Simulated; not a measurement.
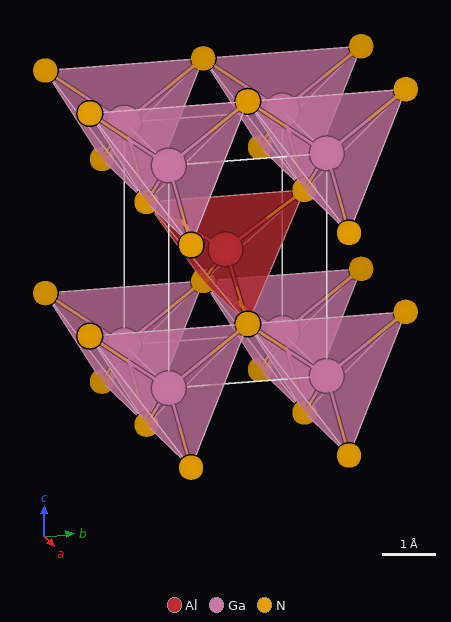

The structure as given in the input (polyhedral view of the cell of the calculation, seen slightly off an axis; polyhedra are completed across the faces of the cell).

**Band-structure calculation, with input and output: AlGaN$_{2}$**

AlGaN$_{2}$ (P-4m2, 4 atoms in the cell), computed with DFT, r2SCAN+rVV10, plane waves, PAW, no spin polarisation.

The structure derives from a Materials Project entry. The geometry comes from this level: r2scan-rvv10.

### Log
```
scf.n_extra_bands = 5 over 13 filled bands (N_el = 26.0): the run solves 18 bands
Engine: dft, aarch64-unknown-linux-gnu
Pseudopotentials: kind: paw
Pseudopotential: Al, paw, valence charge 3, recommended cutoff 500 eV (meta_gga), Al.paw
Pseudopotential: Ga, paw, valence charge 13, recommended cutoff 500 eV (meta_gga), Ga.paw
Pseudopotential: N, paw, valence charge 5, recommended cutoff 500 eV (meta_gga), N.paw
Functional definition: r2SCAN+rVV10
  parameter k0 = 0.174
  parameter k1 = 0.065
  parameter a1 = 4.9479
  exchange = r2scan_x(k0 = k0, k1 = k1, a1 = a1)
  correlation = r2scan_c + rvv10(11.95, 0.0093)
Crystal: 4 atoms, lattice volume = 43.352 Å³
Basis set: ecut = 500 eV, 1085 PW (Γ), exchange–correlation on 108×108×160 points (64 copies of the dense FFT grid, shifted against one another)
Bands: 18, of which v1, the nominal top of the filled ones, is band 13 counted from 1 (12 counted from 0)
Symmetry: 8 space group operations
Space group: P-4m2 (ITA 115), of the structure as read, at distance tolerance 3.5e-5 Å
k-points: 84 of 600 (time reversal used)
Non-local potential: Al, projectors of the file, l = 0: 2, l = 1: 2, l = 2: 1
Non-local potential: Ga, projectors of the file, l = 0: 2, l = 1: 2, l = 2: 3, l = 3: 1
Non-local potential: N, projectors of the file, l = 0: 2, l = 1: 2, l = 2: 1
PAW form: soft (Blöchl's): semilocal exchange-correlation on the pseudo side does not see the compensation charge
rVV10 density: all electrons in the spheres
PAW frozen core: Al, regenerated for the run's functional (the file was generated under x = pbe(κ = 0.804, μ = 0.2195149727645171), c = pbe(β = 0.06672455060314922))
PAW frozen core: Ga, regenerated for the run's functional (the file was generated under x = pbe(κ = 0.804, μ = 0.2195149727645171), c = pbe(β = 0.06672455060314922))
PAW frozen core: N, regenerated for the run's functional (the file was generated under x = pbe(κ = 0.804, μ = 0.2195149727645171), c = pbe(β = 0.06672455060314922))
PAW one-centre angular grid: Al, 302 points (default); XC on 160 Gauss nodes
PAW one-centre angular grid: Ga, 590 points (default); XC on 160 Gauss nodes
PAW one-centre angular grid: N, 302 points (default); XC on 160 Gauss nodes
Initial density: superposition of atomic densities (neutral atoms: chi_scale 0, normalization atom), corrected by the library's trained network
Initial wavefunctions: pseudopotential atomic-orbital guess
Functional: x = r2scan, c = r2scan + rvv10(b = 11.95, C = 0.0093); τ floored in thin density (d = 2e-4 eV/Å³)
SCF iter   1: F=—  HF=-5102.727729 eV  |F-HF|=—  |Δ(HF+E_count)|=         —  Δρ=9.13e-3  dr2=1.82e-2  dr2_τ=2.43e-1  ethr=1.77e-3  ⟨swp⟩=6.0  Hψ=8010  notcnv=0
preconditioner: auto → none  [insulator: Δε(μ)=3.305 eV  Ē_g=17.475 eV  σ=0.030 eV  W_gap=1.00  n_scr=14 (ndim 8)  ℏωp=28.8 eV  f_vac=0.000  D(μ)=0.00/eV (n_scr^D=0)  ε∞_Penn≈3.7]
SCF iter   2: F=—  HF=-5102.831213 eV  |F-HF|=—  |Δ(HF+E_count)|=   1.03e-1  Δρ=4.28e-3  dr2=5.33e-3  dr2_τ=1.61e-4  ethr=7.01e-5  ⟨swp⟩=3.0  Hψ=3914  notcnv=0  defer=84
SCF iter   3: F=—  HF=-5102.830752 eV  |F-HF|=—  |Δ(HF+E_count)|=   4.61e-4  Δρ=2.75e-3  dr2=1.22e-3  dr2_τ=9.81e-5  ethr=2.05e-5  ⟨swp⟩=2.0  Hψ=2695  notcnv=0  defer=84
SCF iter   4: F=—  HF=-5102.830647 eV  |F-HF|=—  |Δ(HF+E_count)|=   1.05e-4  Δρ=4.59e-4  dr2=7.10e-5  dr2_τ=3.62e-5  ethr=4.67e-6  ⟨swp⟩=3.0  Hψ=2777  notcnv=0  defer=84
SCF iter   5: F=—  HF=-5102.830645 eV  |F-HF|=—  |Δ(HF+E_count)|=   2.75e-6  Δρ=1.21e-4  dr2=5.80e-6  dr2_τ=3.36e-7  ethr=2.73e-7  ⟨swp⟩=2.0  Hψ=2246  notcnv=0  defer=84
SCF iter   6: F=—  HF=-5102.830643 eV  |F-HF|=—  |Δ(HF+E_count)|=   1.08e-6  Δρ=7.09e-5  dr2=2.15e-6  dr2_τ=1.37e-7  ethr=2.23e-8  ⟨swp⟩=2.0  Hψ=2495  notcnv=0  defer=84
SCF iter   7: F=—  HF=-5102.830643 eV  |F-HF|=—  |Δ(HF+E_count)|=   1.84e-7  Δρ=3.48e-5  dr2=5.30e-7  dr2_τ=7.28e-9  ethr=8.28e-9  ⟨swp⟩=2.0  Hψ=1927  notcnv=0  defer=84
SCF iter   8: F=-5102.830643 eV  HF=-5102.830643 eV  |F-HF|=3.59e-8  |Δ(HF+E_count)|=   7.46e-8  Δρ=1.19e-5  dr2=6.40e-8  dr2_τ=1.40e-9  ethr=3.85e-10  ⟨swp⟩=6.9  Hψ=7102  notcnv=0
SCF 1 converged in 8 iterations: F = -5102.830643 eV  dr2 = 6.40e-8
  greatest PAW one-centre occupation: 0.995 electrons in one spin orbital (limit 2), on the Ga atom at site 1 (counted from 0), in its partial waves of l = 2
NSCF: frozen V_eff on 6 k-points
SCF converged after 8 iterations
Free energy (F): -5102.830643 eV
Harris-Foulkes:  -5102.830643 eV  (|F-HF|=3.59e-8)
Internal energy: -5102.830643 eV  (E = F + TS)
E sigma→0 (E₀):  -5102.830643 eV
Fermi energy:    9.932512 eV
--- Per-component energies (eV) ---
  E_band       = -10.855712
  E_kinetic    = 407.681306
  E_local      = -2466.355015  (includes V_loc(G=0)·N_el)
  E_nonlocal   = 530.596521
  E_hartree    = 1120.455241
  E_xc         = -218.708338
  E_vxc        = -262.419975  (∫ρ·V_xc dr)
  E_paw        = -2739.581234  (= ΣΔE_a)
  E_vpaw       = -475.510368  (= ΣTr[D̂ρ^β])
  E_aug_tail   = 0.000012  (compensation charges beyond the density's cutoff)
  E_vtau       = 14.246309  (kinetic-family band-sum trace: ∫τ·v_τ [+ j·A + Jᵃ·Aᵃ] dr)
  E_ewald      = -1736.146829
  E_core_change = -0.772307  (= ΣΔE_core)
  E_smearing   = -0.000000  (= −TS)
  E_closure    = -0.000000  (closes the sum)
  Σ components = -5102.830643   (vs F -5102.830643, Δ=0.00e0)
--- Forces (eV/Å), atoms counted from 1 ---
  atom   1  Al    -0.00000000     0.00000000     0.00000000
  atom   2  Ga    -0.00000000     0.00000000     0.00000000
  atom   3  N      0.00000000     0.00000000    -0.00142058
  atom   4  N      0.00000000     0.00000000     0.00142058
  max |Σ_I F_I| component: 4.86e-17 eV/Å
--- Stress (GPa, compression-positive) ---
        0.011000       0.000000      -0.000000
        0.000000       0.011000       0.000000
       -0.000000       0.000000      -0.009143
  P = ⅓ Tr σ = 0.0043 GPa (0.043 kbar)
--- Band table (eV; the first three rows and the last of 84) ---
  k-point 0: bands = ["-8.1194", "-6.5192", "-5.1396", "-5.1396", "-5.0732", "-4.9149", "-4.0350", "2.5850", "5.8127", "5.8127", "8.0058", "8.2240", "8.2240", "11.5952", "12.2728", "16.6085", "20.3533", "20.3533"]
  k-point 1: bands = ["-7.9998", "-6.5761", "-5.1416", "-5.1416", "-5.0699", "-4.9148", "-4.2488", "2.9112", "5.9377", "5.9377", "7.4294", "8.0407", "8.0407", "12.1477", "12.7225", "16.7609", "19.8749", "20.5595"]
  k-point 2: bands = ["-7.6753", "-6.7751", "-5.1455", "-5.1455", "-5.0571", "-4.9147", "-4.6537", "3.6850", "6.2777", "6.2777", "6.3526", "7.5880", "7.5880", "13.2468", "13.7050", "17.0749", "18.7174", "20.7887"]
  k-point 83: bands = ["-6.5333", "-6.5333", "-5.1230", "-4.9688", "-4.9344", "-3.7508", "-3.7508", "2.9866", "3.7952", "4.1610", "4.8480", "4.9512", "4.9512", "14.9841", "14.9841", "17.9405", "19.9111", "20.1177"]
```

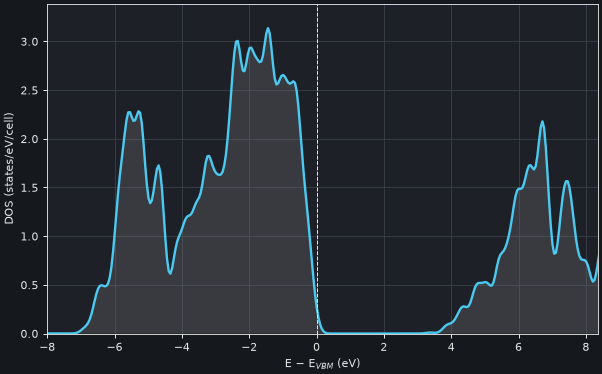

Density of states (the curve is built from the levels of the k mesh with Gaussians 0.3 eV wide, which also blur the band edges), with energies from the valence-band top. There is a gap of 3.37 eV on the k-point mesh. Small ripples come from the finite k-point mesh.

This output came from the following input.

### Input file
```yaml
crystal:
  lattice:
    - [3.1333413995, 0.0, 0.0]
    - [0.0, 3.1333413995, 0.0]
    - [0.0, 0.0, 4.4156708375]
  atoms:
    - { symbol: Al, position: [0.5, 0.5, 0.5] }
    - { symbol: Ga, position: [0.0, 0.0, 0.0] }
    - { symbol: "N", position: [0.5, 0.0, 0.7391498687] }
    - { symbol: "N", position: [0.0, 0.5, 0.2608501313] }
kpoints:
  mp_grid: { grid: [10, 10, 6] }
  band_path:
    path:
      - [0.0, 0.0, 0.0]
      - [0.0, 0.5, 0.0]
      - [0.5, 0.5, 0.0]
      - [0.0, 0.0, 0.5]
      - [0.0, 0.5, 0.5]
      - [0.5, 0.5, 0.5]
    npoints: 1
hamiltonian:
  xc: r2scan
  dispersion: rvv10
scf:
  occupations: { method: fermi_dirac, width: 0.03 }
  n_extra_bands: 5
output:
  forces: true
  stress: true
  eigenvalues: true
```

Run as:
```bash
dft run input.yaml --threads 2 --pin off --max-ram 2211MiB --backend cpu --events-out ev --progress --plain --runs-dir out
```

### Key numbers

```tsv
quantity	value
outcome	converged
space group (tolerance 0.01 Å)	P-4m2 (115)
electrons treated	26
free energy	−5102.8306 eV
Fermi energy	9.933 eV
gap on the k-point mesh	3.37 eV
pressure	0.00 GPa
largest force (length of the vector)	0.001 eV/Å
hardware	2 threads of Arm Neoverse V2, 112 GiB of memory available, shared host
wall time	12 s (CPU time 24 s)
peak memory	0.53 GiB
```
